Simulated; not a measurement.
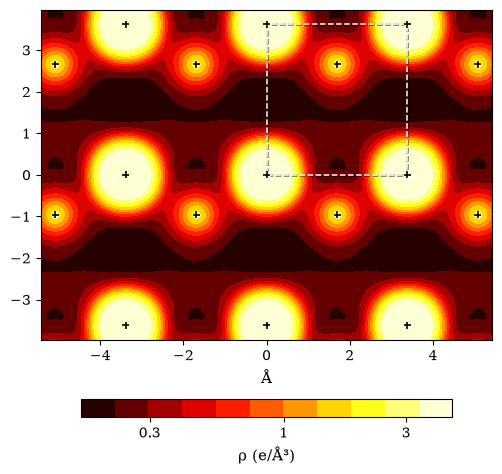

The valence electron density on a plane through atoms (crosses mark nuclei in the plane).

These are results of DFT PBE, scalar-relativistic, plane waves, PAW, not measurements.

Candidates:
A. SiP₂, a = 5.74 Å, b = 5.74 Å, c = 5.74 Å, α = 90.00°, β = 90.00°, γ = 90.00°. Space group Pa-3; started from the database_205 prototype, which need not be the ambient phase.
B. TaH, a = 3.39 Å, b = 3.39 Å, c = 3.62 Å, α = 90.00°, β = 90.00°, γ = 90.00°. Space group P4/nmm; started from the litharge_129 prototype, which need not be the ambient phase.
C. Al₅W, a = 4.91 Å, b = 4.91 Å, c = 8.88 Å, α = 90.00°, β = 90.00°, γ = 120.00°. Space group P6₃22; a structure from a database of computed crystals, not necessarily the ambient phase; started from the database_182 prototype, which need not be the ambient phase.

Which system is this?

Answer. Candidate B: TaH on the (100) plane of the conventional cell, which holds Ta and H. Ta–H (1.95 Å): the density is about 0.73 e/Å³ at the midpoint.

Timing: 3 timed runs behind this (PBE cell relaxation; inputs of 4 to 12 atoms) took 2.2 to 4.2 min of wall time each, on one thread of Intel Xeon Platinum 8259CL (Skylake/Cascade Lake). The hosts were shared with other jobs. The program was a development build.
